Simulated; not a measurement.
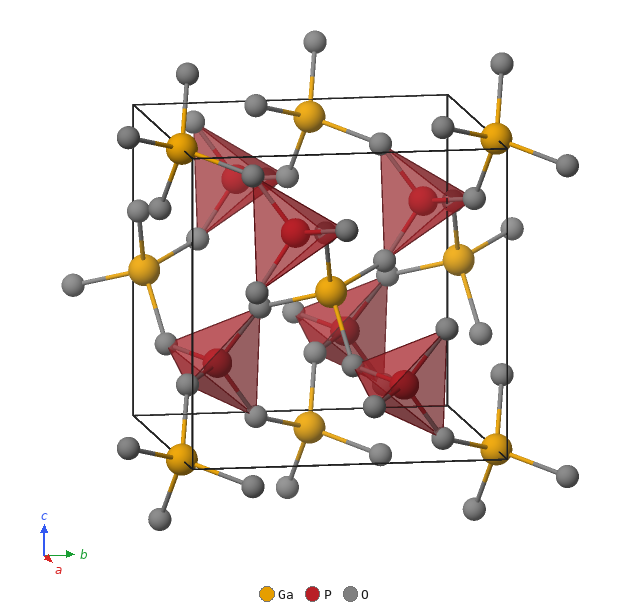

Drawn in the polyhedral manner and seen slightly off an axis. The wireframe shows the conventional unit cell. Some neighbours outside the box are added. Cell: a = 6.96 Å, b = 6.96 Å, c = 6.86 Å, α = 90.00°, β = 90.00°, γ = 90.00°.

The picture shows a structure as deposited in the Crystallography Open Database, scaled to 99.7 % of the listed volume; the geometry isn't optimised. A calculation with the program used it as input.

Describe the arrangement of the atoms.

Answer. The solid is GaPO4. The lattice is base-centred orthorhombic and the space group C222_1 (No. 20). The cell comprises 4 formula units: 4 Ga, 4 P, 16 O. The polyhedra are PO4 tetrahedra; they share no atoms with one another. The coordination shell of Ga holds four O in a distorted tetrahedral arrangement at about 1.8 Å. The P atoms are each bonded to four O in a tetrahedral arrangement at about 1.6 Å. Each O has one Ga and one P in a bent arrangement (about 1.8 Å to Ga, 1.6 Å to P). The bonds build a three-dimensional framework.

The calculation used an electronic-structure code, DFT, PAW plane waves, PBE, with wavefunction cutoff 420 eV, k-points about 0.26 Å⁻¹ apart, Fermi-Dirac smearing of 0.1 eV, no spin polarisation.

How large a gap does the method give, if there is one?

Answer. An insulator at this level, with a gap of 4.86 eV on the k-mesh.

What charge does Bader's analysis assign to each element?

Answer. Ga +2.01 e; P +3.77 e; O -1.44 e.

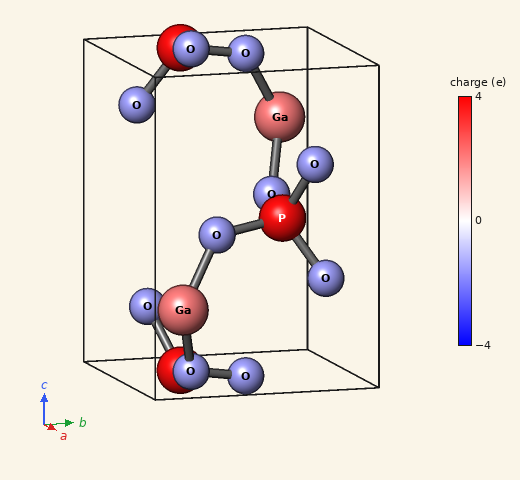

The atoms coloured by those charges. The run's cell of 12 atoms is drawn, so axes and origin can differ from the first picture.

Is this the optimised geometry for these settings?

Answer. No. The largest force is 1.83 eV/Å, on O. The pressure is 5.4 GPa, so the cell would expand.

Timing: the run behind this (12 atoms in its input) needed 1.9 min on one thread (processor not recorded). The program was a development build.
